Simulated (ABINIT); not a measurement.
Consider SiO₂.

Input

```
# Pseudopotentials
pp_dirpath "./"
pseudos "Si.GGA_PBE-JTH.xml, O.GGA_PBE-JTH.xml"

# Structure
structure "poscar:POSCAR"
natom 12
chkprim 0
chksymtnons 0
tolsym 1.0e-6

# Plane-wave basis
ecut 625.861884 eV
pawecutdg 45.0
pawxcdev 0
pawovlp 30

# k points
kptopt 1
ngkpt 4 6 6
nshiftk 1
shiftk 0.0 0.0 0.0

# Exchange and correlation
ixc 11

# Bands and occupations
nband 40
occopt 3
tsmear 0.05 eV

# SCF cycle
nstep 100
tolvrs 1.0e-9

# Output
iomode 3
prtwf 0
prteig 0
prtebands 0
prtden 1
prtvha 1
prtvclmb 1
prtpot 1
```

Launched as:

```sh
mpirun --bind-to none -np 4 abinit run.abi > log 2>&1
```

Below, planes, directions and counts refer to the conventional cell (a = 8.28 Å, b = 8.81 Å, c = 4.96 Å, α = 90.00°, β = 90.00°, γ = 90.00°).

Space group Ama2; a cell that goes back to a database of computed crystals (as listed there, or changed since), not necessarily the ambient phase; computed pressure about 3 GPa in this cell.

Theory: Kohn-Sham DFT of a periodic cell, PBE, JTH PAW PBE v2.0 (ABINIT 10.8.3).

What will maps of the valence pseudo-density show?

Si–O (1.61 Å): the density is about 1.3 e/Å³ at the midpoint.

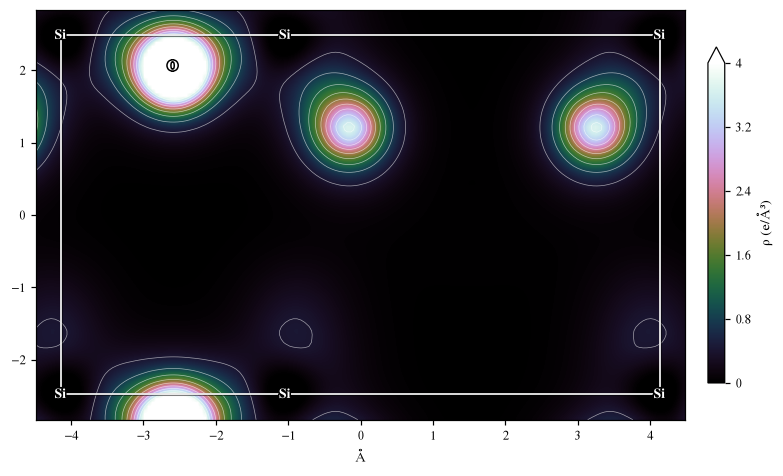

Computed valence pseudo-density on the (010) plane of the conventional cell. Atoms just off the plane (O, 0.5 Å away) can leave unmarked features too.

Core electrons are frozen (PAW), and the valence fields are smoothed inside the atomic spheres.

Run time: a run of the PBE single point behind this (12 atoms in its input) took 3.4 min (wall time) on 4 MPI ranks of Arm Neoverse V1. The host was shared, so the time is rough.
